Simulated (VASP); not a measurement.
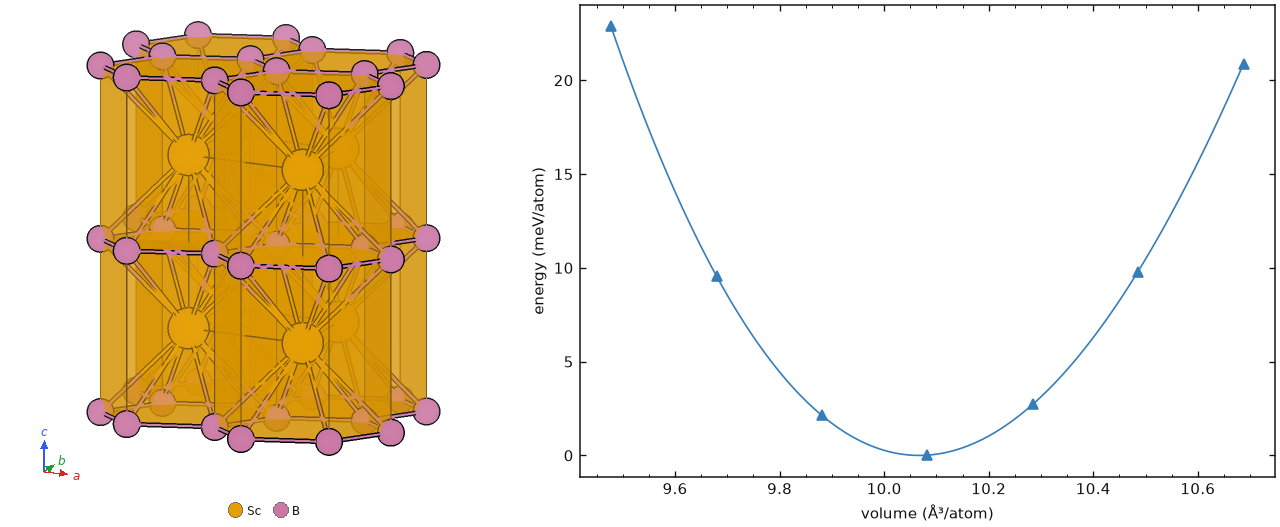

The picture above shows the energy against volume for ScB₂, space group P6/mmm (No. 191). The conventional cell is drawn beside the plot.

Starting cell:
```
Sc B
1.0
     3.15000    0.00000    0.00000
    -1.57500    2.72798    0.00000
     0.00000    0.00000    3.52000
Sc B
1 2
Direct
  0.00000 0.00000 0.00000
  0.66667 0.33333 0.50000
  0.33333 0.66667 0.50000
```

Computed with VASP 6.6.1: plane-wave DFT, no spin polarisation; energies at scaled volumes of the given cell, shape and fractions fixed, counted from the fit's minimum, third-order Birch-Murnaghan fit. Level: PBE.

- k mesh: 10×10×8
- occupations: Fermi–Dirac
- smearing width: 0.05 eV
- potentials: VASP PAW PBE potentials, recommended
- wave cutoff: 520 eV

This calculation gives: equilibrium volume 10.07 Å³/atom and bulk modulus 193 GPa.

Now Sc is replaced by Zr on all its sites, which gives ZrB₂ in the same structure. Predict the effect.

The equilibrium volume rises from 10.07 to 10.29 Å³/atom (+2.2 %) and the bulk modulus rises from 193 to 239 GPa (+24 %).

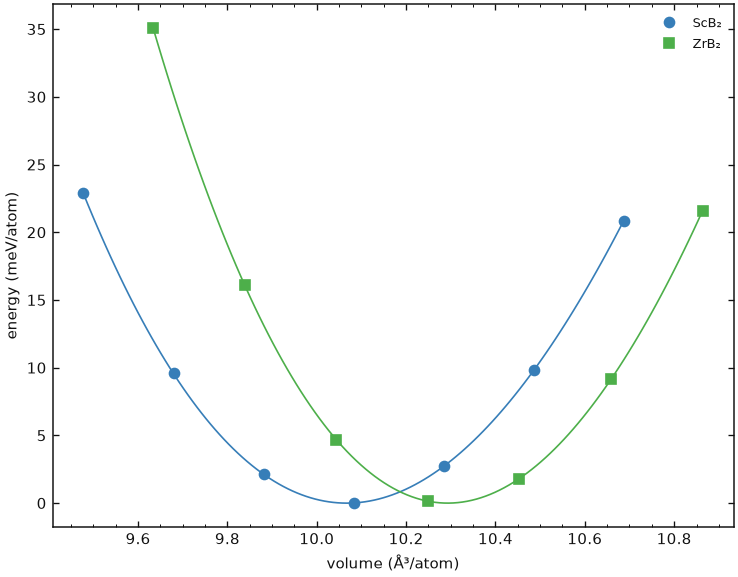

The two results together.

For both, limits of the calculation: the atomic fractions, and in a volume scan the shape, are frozen while scaling, which makes layered, chain and framework solids too stiff.

V0 and the bulk modulus come from third-order Birch–Murnaghan fits.

Wall times with 3 atoms in the input: PBE equation of state (14 runs), 18 s to 2.5 min each; PBE single point (2 runs), 15 to 30 s each. They ran on one MPI rank of Intel Xeon Platinum 8488C (Sapphire Rapids). Launch command: `mpirun -np 1 vasp_std > vasp.out`. Each time covers all that its run computed. The hosts were shared with other jobs.
